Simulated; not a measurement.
SrHfN2

Space group R-3m. The cell comes from a database of computed structures, not from a measurement.

```cif
data_structure
_symmetry_space_group_name_H-M 'P 1'
_symmetry_Int_Tables_number 1
_cell_length_a 3.3567
_cell_length_b 3.3567
_cell_length_c 17.7661
_cell_angle_alpha 90.000
_cell_angle_beta 90.000
_cell_angle_gamma 120.000
_cell_volume 173.36
loop_
_atom_site_label
_atom_site_type_symbol
_atom_site_fract_x
_atom_site_fract_y
_atom_site_fract_z
_atom_site_occupancy
Sr1 Sr 0.66667 0.33333 0.33333 1
Sr2 Sr 0.33333 0.66667 0.66667 1
Sr3 Sr 0.00000 0.00000 0.00000 1
Hf1 Hf 0.66667 0.33333 0.83333 1
Hf2 Hf 0.00000 0.00000 0.50000 1
Hf3 Hf 0.33333 0.66667 0.16667 1
N1 N 0.66667 0.33333 0.56597 1
N2 N 0.33333 0.66667 0.89930 1
N3 N 0.00000 0.00000 0.23263 1
N4 N 0.00000 0.00000 0.76737 1
N5 N 0.66667 0.33333 0.10070 1
N6 N 0.33333 0.66667 0.43403 1
```

These are results of DFT PBE, scalar-relativistic, plane waves, PAW, not measurements.

> How does the converged density differ from a superposition of free atoms?

Hf–N (2.26 Å): Δρ is +0.05 e/Å³ at the midpoint (close to a masked core, so read it with care). N–Sr (2.64 Å): Δρ is +0.018 e/Å³ at the midpoint, so little or no bond charge builds up halfway. Sr–Sr (3.36 Å): Δρ is −0.04 e/Å³ at the midpoint. Hf–Hf (3.36 Å): Δρ is −0.019 e/Å³ at the midpoint. Over the whole cell, outside the masked cores, the largest gain lies at the edge of the masked core of N, and the largest loss lies at the edge of the masked core of Hf. In all about 0.30 e an atom is rearranged against the free atoms. Bader charges: Sr +1.35, Hf +2.27 and N −1.81 e.

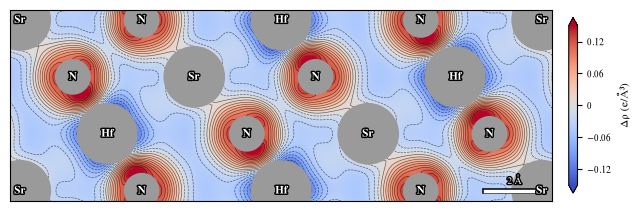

Computed deformation density: a map on the (110) plane of the conventional cell, with grey discs over the atomic cores.

Cores are masked to 1.0 Å (Sr), 1.0 Å (Hf) and 0.6 Å (N).

Core electrons are frozen (PAW), so the fields are smoothed inside the atomic spheres.

Timing: the run behind this (4 atoms in its input) took 70 s of wall time on one thread of Arm Neoverse V1, with a peak memory of 0.67 GiB. Command: `dft run input.yaml --threads 1 --pin off --max-ram 2560MiB --backend cpu --events-out ev --progress --plain --runs-dir out`. The host was shared, and the program was a development build.
